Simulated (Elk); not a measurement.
Run report: ZrRu, density-of-states calculation (part 2 of 2)

The same run, continued: ZrRu (2 atoms in the cell); DFT, LDA (von Barth-Hedin), all-electron APW+lo, Dirac cores, scalar-relativistic bands with second-variational spin-orbit coupling (Elk 11.2.3 (patched build)); R·Gmax 7, 5×5×5 k-mesh. The structure derives from an entry of the Crystallography Open Database. It belongs to a series of runs on one base structure; here: settings varied at random.

Geometry of the input (Å; fractional positions):
```
3.2530  0.0000  0.0000
0.0000  3.2530  0.0000
0.0000  0.0000  3.2530
Zr 0.5000  0.5000  0.5000
Ru 0.0000  0.0000  0.0000
```

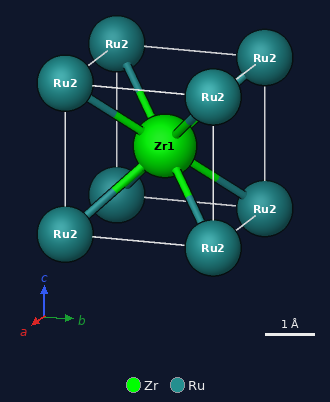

**Figure 1.** The structure (ball-and-stick view of the cell of the calculation, seen slightly off an axis; atoms are numbered from 1 in the order of the input).

INFO.OUT, continued
```
Moments :
 interstitial                :   0.9452874530E-24  0.3593697158E-24  0.4175087552E-24
 muffin-tins
  species : 1 (Zr)
   atom 1                    :  -0.1003329406E-22  0.7308828224E-22  0.8733987224E-23
  species : 2 (Ru)
   atom 1                    :   0.3635757913E-22 -0.1124539742E-21  0.9064605806E-22
 total in muffin-tins        :   0.2632428507E-22 -0.3936569195E-22  0.9938004528E-22
 total moment                :   0.2726957252E-22 -0.3900632223E-22  0.9979755404E-22

RMS change in Kohn-Sham potential (target) :   0.4525802167E-01 (  0.1000000000E-04)
Absolute change in total energy (target)   :   0.7104199259     (  0.1000000000E-03)

[... loops left out ...]

┌──────────────────┐
│ Loop number : 29 │
└──────────────────┘

Energies :
 Fermi                       :     0.38177026601613
 sum of occupied eigenvalues :     -4824.1062816181
 electron kinetic            :      8422.5191123197
 core electron kinetic       :      8221.1677801762
 Coulomb                     :     -16305.529144902
 Coulomb potential           :     -12927.434302321
 nuclear-nuclear             :     -1045.6250886605
 electron-nuclear            :     -17622.121170845
 Hartree                     :      2362.2171146035
 Madelung                    :     -9841.8119937421
 xc potential                :     -319.19109161654
 xc effective B-field        :    -0.78155346620900E-09
 external B-field            :      0.0000000000000
 exchange                    :     -231.95248598098
 correlation                 :     -9.2308401854757
 electron entropic           :    -0.26647807258438E-03
 total energy                :     -8124.1936252271
 (external B-field energy excluded from total)

Difference between fixed linearisation and Fermi energies (dlefe) :  -0.9492119670E-01

Charges :
 core                        :    56.00000000
 valence                     :    28.00000000
 interstitial                :    3.767647993
 muffin-tins (core leakage)
  species : 1 (Zr)
   atom 1                    :    37.66207124     (  0.7320664704E-05)
  species : 2 (Ru)
   atom 1                    :    42.57028077     ( -0.9996288206E-06)
 total in muffin-tins        :    80.23235201
 total calculated charge     :    84.00016209
 total charge                :    84.00000000
 error                       :   0.1620859801E-03

Moments :
 interstitial                :   0.9660700251E-23  0.2666479793E-23 -0.1436454698E-22
 muffin-tins
  species : 1 (Zr)
   atom 1                    :  -0.4069823188E-22 -0.3537358069E-22  0.6927897908E-22
  species : 2 (Ru)
   atom 1                    :  -0.2338782637E-21  0.2596094273E-21 -0.5030940477E-21
 total in muffin-tins        :  -0.2745764956E-21  0.2242358466E-21 -0.4338150686E-21
 total moment                :  -0.2649157954E-21  0.2269023264E-21 -0.4481796156E-21

RMS change in Kohn-Sham potential (target) :   0.7681297526E-05 (  0.1000000000E-04)
Absolute change in total energy (target)   :   0.2449295971E-04 (  0.1000000000E-03)

Convergence targets achieved

┌──────────────────┐
│ Loop number : 30 │
└──────────────────┘

Energies :
 Fermi                       :     0.38177086374311
 sum of occupied eigenvalues :     -4824.1061365590
 electron kinetic            :      8422.5190470777
 core electron kinetic       :      8221.1677197838
 Coulomb                     :     -16305.529048618
 Coulomb potential           :     -12927.434260316
 nuclear-nuclear             :     -1045.6250886605
 electron-nuclear            :     -17622.121017605
 Hartree                     :      2362.2170576481
 Madelung                    :     -9841.8119184596
 xc potential                :     -319.19092331955
 xc effective B-field        :    -0.78154842965029E-09
 external B-field            :      0.0000000000000
 exchange                    :     -231.95248302976
 correlation                 :     -9.2308401388895
 electron entropic           :    -0.26647806917265E-03
 total energy                :     -8124.1935911868
 (external B-field energy excluded from total)

Difference between fixed linearisation and Fermi energies (dlefe) :  -0.9492116842E-01

Charges :
 core                        :    56.00000000
 valence                     :    28.00000000
 interstitial                :    3.767649373
 muffin-tins (core leakage)
  species : 1 (Zr)
   atom 1                    :    37.66206879     (  0.7320671973E-05)
  species : 2 (Ru)
   atom 1                    :    42.57028183     ( -0.9996276731E-06)
 total in muffin-tins        :    80.23235063
 total calculated charge     :    84.00016207
 total charge                :    84.00000000
 error                       :   0.1620683108E-03

Moments :
 interstitial                :  -0.1998391306E-24 -0.1164595323E-22  0.1240379812E-22
 muffin-tins
  species : 1 (Zr)
   atom 1                    :  -0.1659571079E-21 -0.1793741803E-22 -0.8180852548E-22
  species : 2 (Ru)
   atom 1                    :   0.1062539310E-21 -0.5207876037E-22 -0.3966409415E-22
 total in muffin-tins        :  -0.5970317688E-22 -0.7001617840E-22 -0.1214726196E-21
 total moment                :  -0.5990301601E-22 -0.8166213163E-22 -0.1090688215E-21

┌──────────────────────────────┐
│ Self-consistent loop stopped │
└──────────────────────────────┘

Wrote STATE.OUT
```

File EVALCORE.OUT
```
Species :    1 (Zr), atom :    1
 n =  1, l =  0, k =  1 :   -653.2083031
 n =  2, l =  0, k =  1 :   -89.99126462
 n =  2, l =  1, k =  1 :   -82.38913040
 n =  2, l =  1, k =  2 :   -79.23955358
 n =  3, l =  0, k =  1 :   -14.21913319
 n =  3, l =  1, k =  1 :   -11.38795372
 n =  3, l =  1, k =  2 :   -10.88576372
 n =  3, l =  2, k =  2 :   -5.874140823
 n =  3, l =  2, k =  3 :   -5.782313789

Species :    2 (Ru), atom :    1
 n =  1, l =  0, k =  1 :   -804.1811587
 n =  2, l =  0, k =  1 :   -115.1825741
 n =  2, l =  1, k =  1 :   -106.4612519
 n =  2, l =  1, k =  2 :   -101.6576450
 n =  3, l =  0, k =  1 :   -19.82935535
 n =  3, l =  1, k =  1 :   -16.44322006
 n =  3, l =  1, k =  2 :   -15.62754511
 n =  3, l =  2, k =  2 :   -9.610700387
 n =  3, l =  2, k =  3 :   -9.451580074
```

File EFG.OUT
```
(electric field gradient tensor is in Cartesian coordinates)


Species :    1 (Zr), atom :    1

 EFG tensor :
 -0.4157988343E-16 -0.3168490765E-17  0.4554311284E-16
 -0.3168490765E-17 -0.7056302383E-16  0.3664479588E-17
  0.4554311284E-16  0.3664479588E-17  0.1121429073E-15
 trace :  -0.2465190329E-31
 eigenvalues :
 -0.7152724167E-16 -0.5313273729E-16  0.1246599790E-15


Species :    2 (Ru), atom :    1

 EFG tensor :
 -0.1506550833E-16  0.2062107442E-16  0.1006292988E-15
  0.2062107442E-16 -0.1315033878E-15  0.2674244357E-16
  0.1006292988E-15  0.2674244357E-16  0.1465688962E-15
 trace :   0.1627025617E-29
 eigenvalues :
 -0.1354913769E-15 -0.6263638012E-16  0.1981277570E-15
```

File LINENGY.OUT
```
Species : 1 (Zr), atom : 1
 APW functions :
  l = 0, energy derivative = 0 :   0.2868490693
  l = 1, energy derivative = 0 :   0.2868490693
  l = 2, energy derivative = 0 :   0.2868490693
  l = 3, energy derivative = 0 :   0.2868490693
  l = 4, energy derivative = 0 :   0.2868490693
  l = 5, energy derivative = 0 :   0.2868490693
  l = 6, energy derivative = 0 :   0.2868490693
 local-orbital functions :
  l.o. = 1, l = 0, energy derivative = 0 :   0.2868490693
  l.o. = 1, l = 0, energy derivative = 1 :   0.2868490693
  l.o. = 2, l = 1, energy derivative = 0 :   0.2868490693
  l.o. = 2, l = 1, energy derivative = 1 :   0.2868490693
  l.o. = 3, l = 2, energy derivative = 0 :   0.2868490693
  l.o. = 3, l = 2, energy derivative = 1 :   0.2868490693
  l.o. = 4, l = 0, energy derivative = 0 :   0.2868490693
  l.o. = 4, l = 0, energy derivative = 0 :   -1.400153817
  l.o. = 5, l = 1, energy derivative = 0 :   0.2868490693
  l.o. = 5, l = 1, energy derivative = 0 :  -0.5807424129

Species : 2 (Ru), atom : 1
 APW functions :
  l = 0, energy derivative = 0 :   0.2868490693
  l = 1, energy derivative = 0 :   0.2868490693
  l = 2, energy derivative = 0 :   0.2868490693
  l = 3, energy derivative = 0 :   0.2868490693
  l = 4, energy derivative = 0 :   0.2868490693
  l = 5, energy derivative = 0 :   0.2868490693
  l = 6, energy derivative = 0 :   0.2868490693
 local-orbital functions :
  l.o. = 1, l = 0, energy derivative = 0 :   0.2868490693
  l.o. = 1, l = 0, energy derivative = 1 :   0.2868490693
  l.o. = 2, l = 1, energy derivative = 0 :   0.2868490693
  l.o. = 2, l = 1, energy derivative = 1 :   0.2868490693
  l.o. = 3, l = 2, energy derivative = 0 :   0.2868490693
  l.o. = 3, l = 2, energy derivative = 1 :   0.2868490693
  l.o. = 4, l = 0, energy derivative = 0 :   0.2868490693
  l.o. = 4, l = 0, energy derivative = 0 :   -2.271690280
  l.o. = 5, l = 1, energy derivative = 0 :   0.2868490693
  l.o. = 5, l = 1, energy derivative = 0 :   -1.170301261
  l.o. = 6, l = 2, energy derivative = 0 :   0.2868490693
  l.o. = 6, l = 2, energy derivative = 0 :   0.4088776870
```

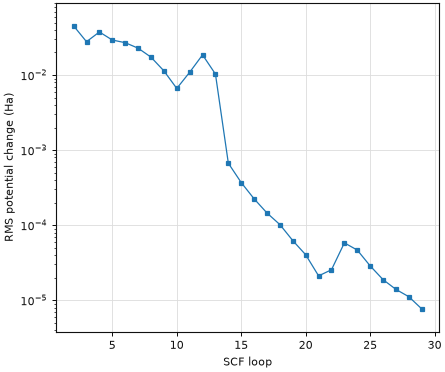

**Figure 2.** Convergence of the self-consistent field: RMS potential change against the SCF loop. The residual comes down, with one marked jump up, by a factor of about 2.5, at step 23.

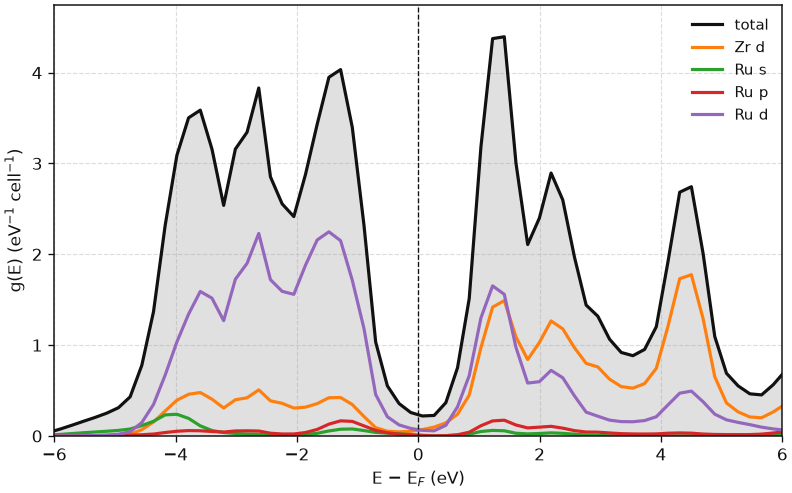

**Figure 3.** Density of states (resolved by atom and angular momentum inside the muffin-tin spheres), with energies from the Fermi level.

Key numbers

| quantity | value |
| --- | --- |
| outcome | converged |
| space group (tolerance 0.01 Å) | Pm-3m (221) |
| total energy | −8124.193591 hartree |
| Fermi energy | 0.381771 hartree |
| hardware | 1 CPU thread, shared host |
| wall time | 42 s |
| peak memory | 0.05 GiB |

Remarks

The program warns: spin-orbit splittings by the second variation are low, by 9 per cent in xenon's p shell and 22 in radon's: local-orbitals by j (lorbdm 7 and 8, zora) mend levels alone; few empty states an atom for a second variation :    8.000000000 they are its basis, with spin, DFT+U, afieldc (12 by default), in Hartree-Fock and RDMFT; 30 and more for pressures.
